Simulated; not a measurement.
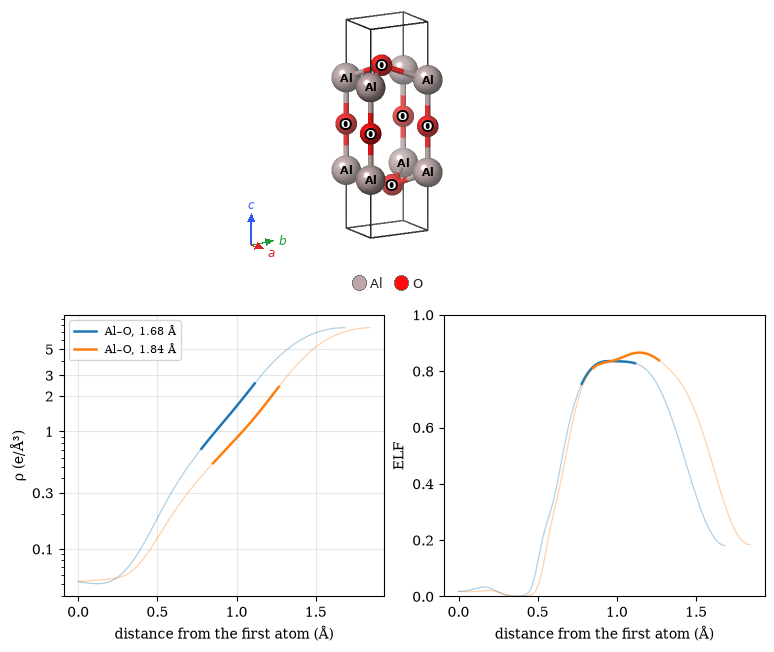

The picture shows: Al₂O₃. Valence electron density and electron localisation function along straight lines between neighbouring atoms. Thin, pale parts lie inside the atomic spheres. The structure is drawn too.

Space group P-3m1; a structure from a database of computed crystals, not necessarily the ambient phase; not relaxed (largest force 0.4 eV/Å); computed pressure about −6 GPa in this cell.

Computed with an electronic-structure code, Kohn-Sham DFT of a periodic cell, HSE06, built-in PAW.

In a PAW calculation such maps are meaningful between the atoms, not at the nuclei.

The calculation's input:

```
crystal:
  lattice:
    - [3.017482544, 0.0, 0.0]
    - [-1.508741272, 2.6132165386, 0.0]
    - [0.0, 0.0, 7.5746360022]
  atoms:
    - { symbol: Al, position: [0.0, 0.0, 0.722049] }
    - { symbol: Al, position: [0.0, 0.0, 0.277951] }
    - { symbol: O, position: [0.0, 0.0, 0.5] }
    - { symbol: O, position: [0.6666666667, 0.3333333333, 0.800546] }
    - { symbol: O, position: [0.3333333333, 0.6666666667, 0.199454] }
hamiltonian:
  xc: hse06
  pseudopotentials: { kind: paw }
kpoints:
  mp_grid: { grid: [8, 8, 4] }
  band_path:
    path:
      - [[0.0, 0.0, 0.0], [0.5, 0.0, 0.0], [0.3333333333, 0.3333333333, 0.0], [0.0, 0.0, 0.0], [0.0, 0.0, 0.5], [0.5, 0.0, 0.5], [0.3333333333, 0.3333333333, 0.5], [0.0, 0.0, 0.5]]
      - [[0.5, 0.0, 0.5], [0.5, 0.0, 0.0]]
      - [[0.3333333333, 0.3333333333, 0.0], [0.3333333333, 0.3333333333, 0.5]]
    npoints: 4
scf:
  occupations: { method: fermi_dirac, width: 0.05 }
  n_extra_bands: 12
output:
  forces: true
  stress: true
  eigenvalues: true
  fatbands: false
  write_density: true
  write_potential: true
  elf: true
  volumetric_format: npy
```

Below, planes, directions and counts refer to the conventional cell (a = 3.02 Å, b = 3.02 Å, c = 7.57 Å, α = 90.00°, β = 90.00°, γ = 120.00°).

What can be read from the curves?

Answer. Al–O (1.68 Å): ρ is about 0.91 e/Å³ halfway; the ELF peaks at about 0.85 in the valence shell of O, 0.7 Å from its nucleus, and is about 0.80 at the midpoint.
Al–O (1.84 Å): ρ at the midpoint is about 0.68 e/Å³; the ELF peaks at about 0.85 in the valence shell of O, 0.7 Å from its nucleus, and is about 0.85 at the midpoint.

A run of the HSE06 band structure behind this (5 atoms in its input) took 93 s of wall time on one NVIDIA H100 GPU, with 2 threads of AMD EPYC 7R13 (Zen 3). The host was shared with other jobs. The program was a development build.
